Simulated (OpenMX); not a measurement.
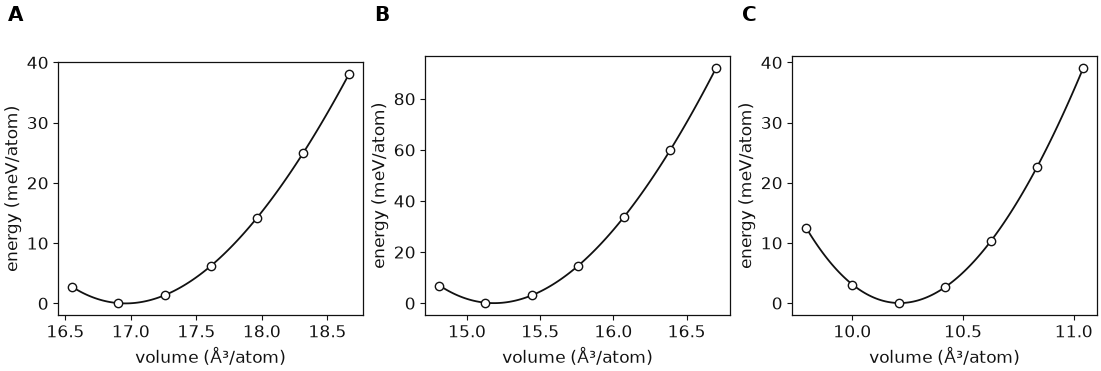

Each panel shows the energy against volume for one of these solids: AlN, F-43m (No. 216); MgS, Fm-3m (No. 225); TaP, I4_1md (No. 109).

Method: DFT in numerical atomic orbitals with pseudopotentials, no spin polarisation; energies at scaled volumes of the given cell, shape and fractions fixed, counted from the fit's minimum, third-order Birch-Murnaghan fit (OpenMX 3.8.5). Level: LDA.

Question: Which panel belongs to which solid?

Answer: A is MgS (energy from 0.02 meV/atom to 38.09 meV/atom, V0 16.96 Å³/atom, B0 85.8 GPa); B is TaP (energy from 0.17 meV/atom to 92.13 meV/atom, V0 15.19 Å³/atom, B0 231 GPa); C is AlN (energy from −0.01 meV/atom to 39.06 meV/atom, V0 10.21 Å³/atom, B0 213 GPa).

For TaP, limits of the calculation: the atomic fractions, and in a volume scan the shape, are frozen while scaling, which makes layered, chain and framework solids too stiff.

Cost: 21 of the runs behind this (LDA single point; inputs of 2 to 4 atoms) took 65 s to 11 min of wall time each (median 73 s), on one thread of Arm Neoverse V1 or Intel Xeon 6975P-C (Granite Rapids). Launch command of the longest: `openmx TaP.dat -nt 1 > TaP.std`. The hosts were shared, so the times are rough.
